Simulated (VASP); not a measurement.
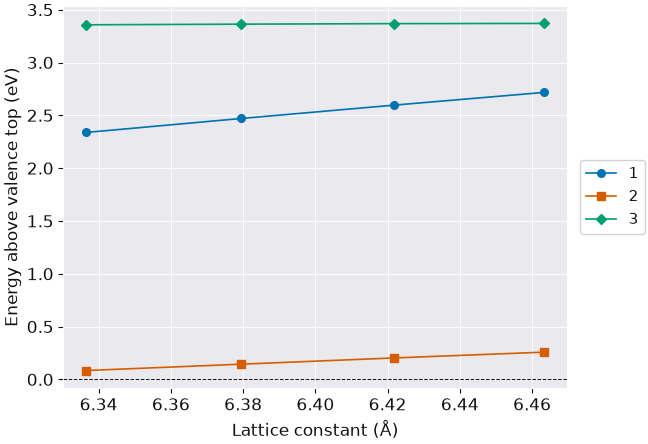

Lowest conduction level at each named k point, counted from the valence-band top at L. The curves are numbered.

System: rocksalt SnTe, space group Fm-3m, 2 atoms in the primitive cell. The cell is scaled uniformly. Method: r2SCAN, VASP PAW PBE potentials, release 64 (Te, Sn_d), no spin polarisation, no spin-orbit coupling, 6×6×6 k mesh, 520 eV cutoff (VASP).

### Which curve belongs to which k point: L, X and Γ?

1 is X; 2 is L; 3 is Γ. L rises by 0.18 eV, X rises by 0.38 eV and Γ stays within 0.01 eV.

### Which of these conduction levels is lowest, and does that change?

The lowest is the one at L, over the whole range, so among these points the gap stays direct.

The PAW data sets were made with another functional. Spin-orbit coupling is left out, which matters for Te and Sn and can close so small a gap. LDA, GGA and most meta-GGA functionals understate gaps.

Timing: 4 timed runs behind this (r2SCAN equation of state; inputs of 2 atoms) took 71 to 86 s of wall time each, on one MPI rank of Intel Xeon Platinum 8259CL (Skylake/Cascade Lake). Launch command: `mpirun -np 1 vasp_std > vasp.out`. The hosts were shared, so the times are rough.
